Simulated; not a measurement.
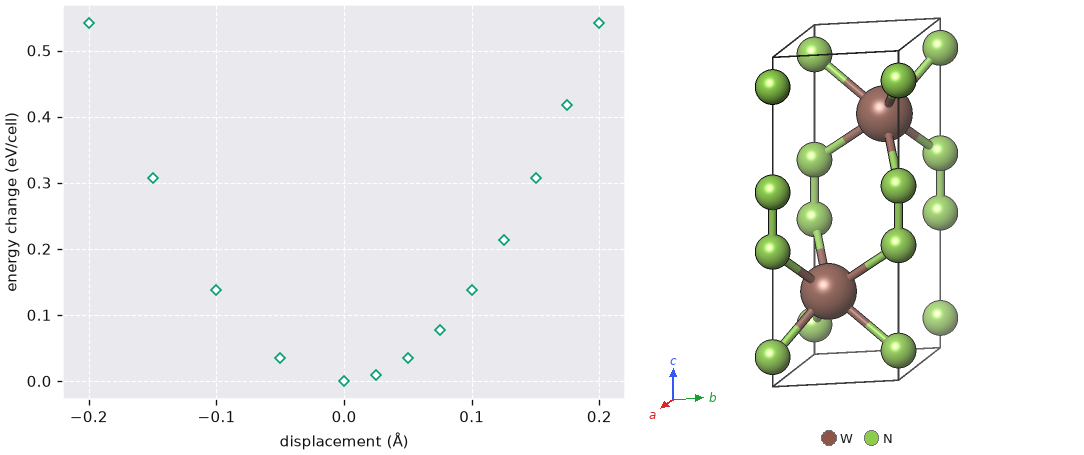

The picture above shows the energy change against displacement for WN₂, space group P6_3/mmc (No. 194). The cell is drawn beside the plot.

Structure:
```
CELL_PARAMETERS angstrom
2.90152 0.00000 0.00000
-1.45076 2.51279 0.00000
0.00000 0.00000 7.73960
ATOMIC_POSITIONS crystal
W 0.33333 0.66667 0.75000
W 0.66667 0.33333 0.25000
N 0.00000 0.00000 0.90987
N 0.00000 0.00000 0.09013
N 0.00000 0.00000 0.40987
N 0.00000 0.00000 0.59013
```

Method: one atom of a crystal moved along a line, all else fixed, by plane-wave density functional theory with PAW datasets, free energies less that of the undisturbed cell, pressure positive in compression; scalar-relativistic. Level: PBEsol, no spin polarisation.

```csv
setting,value
wave cutoff,420 eV
k mesh,12×12×4
occupations,Gaussian
smearing width,0.05 eV
k shift,"(0, 0, 0) (mesh steps)"
start,relaxed
moved atom,1
direction,"(1, 0, 0) (Cartesian unit vector)"
```

The points at displacement −0.15, −0.05, 0.1 and 0.2 follow from computed ones by symmetry.

From this curve and the settings, what does the calculation give for the force along the direction (sum over moved atoms), pressure and gap on the k mesh at the same points?

The force along the direction (sum over moved atoms) falls from 5.3 eV/Å at displacement −0.200 Å to −5.3 eV/Å at 0.200 Å, and changes sign near 0.000 Å. The pressure goes from 3.798 GPa at displacement −0.200 Å to 3.798 GPa at 0.200 Å, not monotonically, with a low of −0.003 GPa at 0.000 Å. The gap on the k mesh stays open and runs from 0.760 eV at displacement −0.200 Å to 0.760 eV at 0.200 Å, with its largest value, 1.318 eV, at 0.000 Å.

```tsv
displacement (Å)	force along the direction (sum over moved atoms) (eV/Å)	pressure (GPa)	gap on the k mesh (eV)
-0.200	5.3	3.798	0.760
-0.150	4.1	2.138	1.033
-0.100	2.7	0.950	1.254
-0.050	1.4	0.235	1.301
0.000	0.0	-0.003	1.318
0.025	-0.7	0.057	1.310
0.050	-1.4	0.235	1.301
0.075	-2.1	0.533	1.292
0.100	-2.7	0.950	1.254
0.125	-3.4	1.485	1.151
0.150	-4.1	2.138	1.033
0.175	-4.7	2.909	0.903
0.200	-5.3	3.798	0.760
```

Run times: 9 of the runs behind this (PBEsol single point; inputs of 6 atoms) took 4.4 to 38 s of wall time each (median 24 s), on one thread of Intel Xeon Platinum 8375C (Ice Lake). Launch command: `dft run input.yaml --threads 1 --pin off --max-ram 2560MiB --backend cpu --events-out ev --progress --plain --runs-dir out`. The hosts were shared, so the times are rough. The program was a development build.
